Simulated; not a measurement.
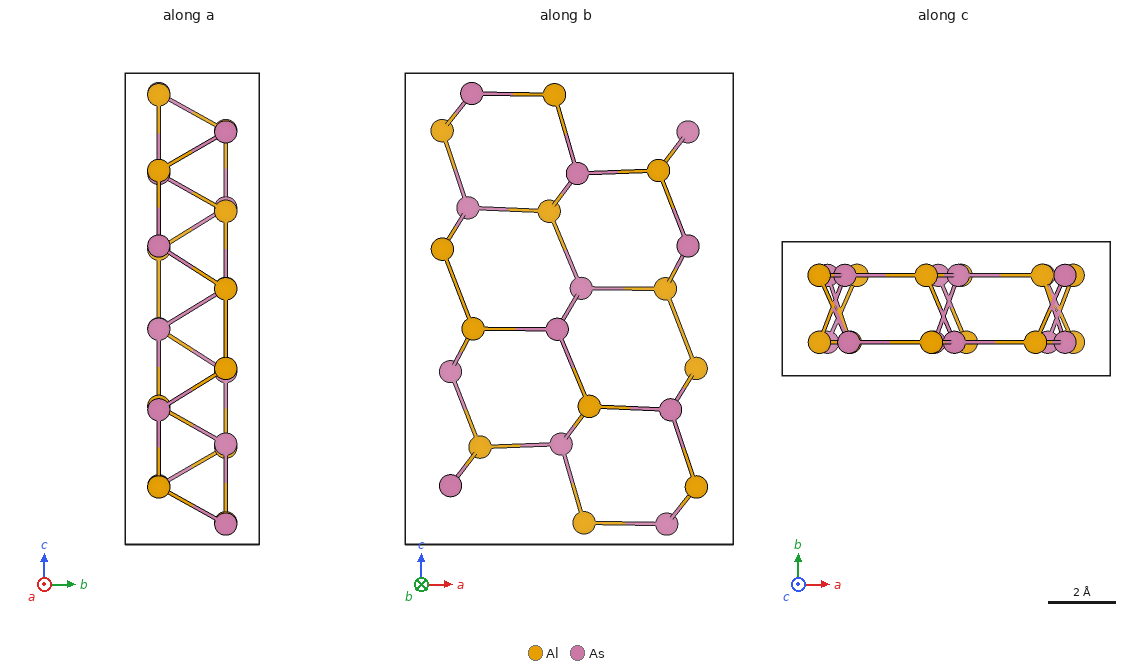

View along the a axis, along the b axis and along the c axis, drawn as a ball-and-stick model. The conventional unit cell is outlined; an atom on or near a face, edge or corner is repeated at each equivalent position.

Lattice parameters: a = 9.921 Å, b = 4.050 Å, c = 14.260 Å, α = 90.00°, β = 90.00°, γ = 90.00°.

A stick is drawn for Al–Al up to 2.84 Å, Al–As up to 3.11 Å, As–As up to 2.76 Å (cut-off distances).

Q: What ratio of elements does the structure have?

A: AlAs. The cell holds 12 Al, 12 As, counting shared atoms by their share.

Q: Is the bonded network molecular, chain-like, layered or three-dimensional?

A: The bonds build a three-dimensional framework.

The structure was taken from a structure based on an entry of the Crystallography Open Database. It was relaxed with DFT PBE, scalar-relativistic, plane waves, PAW under a constraint or pressure on the cell, so some stress remains.

The PBE cell relaxation behind this (24 atoms in its input) needed 85 s of wall time on 4 threads of AMD EPYC 9R45 (Zen 5), with a peak memory of 2.8 GiB. The host was shared with other jobs. The program was a development build.
